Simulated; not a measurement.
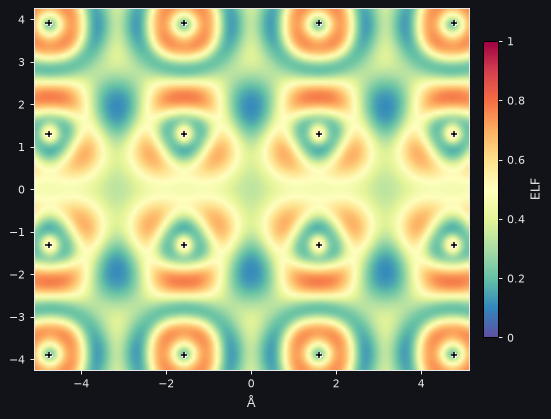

The ELF on a plane through atoms (crosses mark nuclei in the plane).

These are results of Kohn-Sham DFT of a periodic cell, PBEsol, built-in PAW, not measurements.

Candidates:
A. MoS$_{2}$, a = 3.23 Å, b = 3.23 Å, c = 6.31 Å, α = 90.00°, β = 90.00°, γ = 120.00°. Space group P-3m1; a cell that goes back to a database of computed crystals (as listed there, or changed since), not necessarily the ambient phase; computed pressure about −3 GPa in this cell.
B. Si$_{2}$Mo, a = 3.18 Å, b = 3.18 Å, c = 7.81 Å, α = 90.00°, β = 90.00°, γ = 90.00°. Space group I4/mmm.
C. WS$_{2}$, a = 3.09 Å, b = 3.09 Å, c = 18.11 Å, α = 90.00°, β = 90.00°, γ = 120.00°. Space group R3m; not relaxed (largest force 1.5 eV/Å); computed pressure about 11 GPa in this cell.

Which candidate gave the map?

Candidate B: Si$_{2}$Mo on the (100) plane of the conventional cell, which holds Mo and Si. Si–Mo (2.60 Å): the ELF peaks at about 0.75 in the valence shell of Si, 0.9 Å from its nucleus, and is about 0.40 at the midpoint.

Wall times with 3 atoms in the input: PBEsol single point (2 runs), 6.5 to 9.4 s each; PBEsol band structure, 21 s. They ran on one thread of Intel Xeon at 2.3 GHz. This isn't a like-for-like benchmark. The hosts were shared with other jobs. The program was a development build.
